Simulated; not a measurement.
Mo5HN (slab)

```
Mo N H
1.0
     3.12931    0.00000    0.00000
     0.00000    3.12931    0.00000
     0.00000    0.00000   26.25861
Mo N H
5 1 1
Cartesian
  1.5647 1.5647 8.4999
  0.0000 0.0000 10.0647
  1.5647 1.5632 11.6229
  0.0002 3.1284 13.1311
  1.5650 1.5883 14.8088
  0.0003 1.5404 16.0233
  0.0005 0.8018 16.7498
```

Relaxed with some atoms held in place (force components of up to 1.6 eV/Å remain on those); computed without spin polarisation.

These are results of DFT PBEsol, scalar-relativistic, plane waves, PAW, not measurements.

> Predict the valence pseudo-density and electron localisation function between the atoms.

N–H (1.04 Å): the density is about 2.7 e/Å³ at the midpoint; the ELF climbs to about 1 towards the hydrogen, as it does in any bond to H (a covalent bond by its length).

> Does the calculation give a band gap?

It has no gap at the Fermi level at this level of theory.

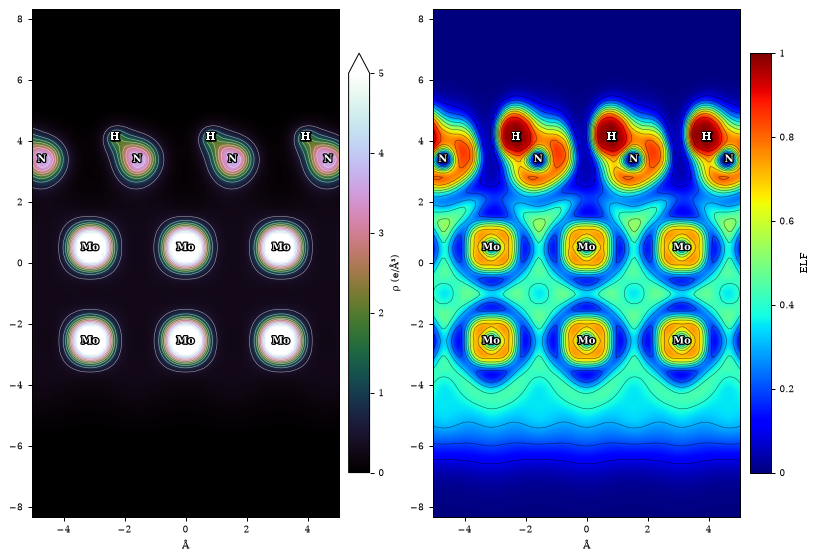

Computed valence pseudo-density and electron localisation function on the (100) plane of the calculation cell, a cut from vacuum to vacuum, in this order. 

The PBEsol relaxation behind this (7 atoms in its input) took 72 s (wall time) on 2 threads of AMD EPYC 9R45 (Zen 5), with a peak memory of 0.77 GiB. Command: `dft run input.yaml --threads 2 --pin off --max-ram 5120MiB --backend cpu --events-out ev --progress --plain --runs-dir out`. The host was shared, so the time is rough. The program was a development build.
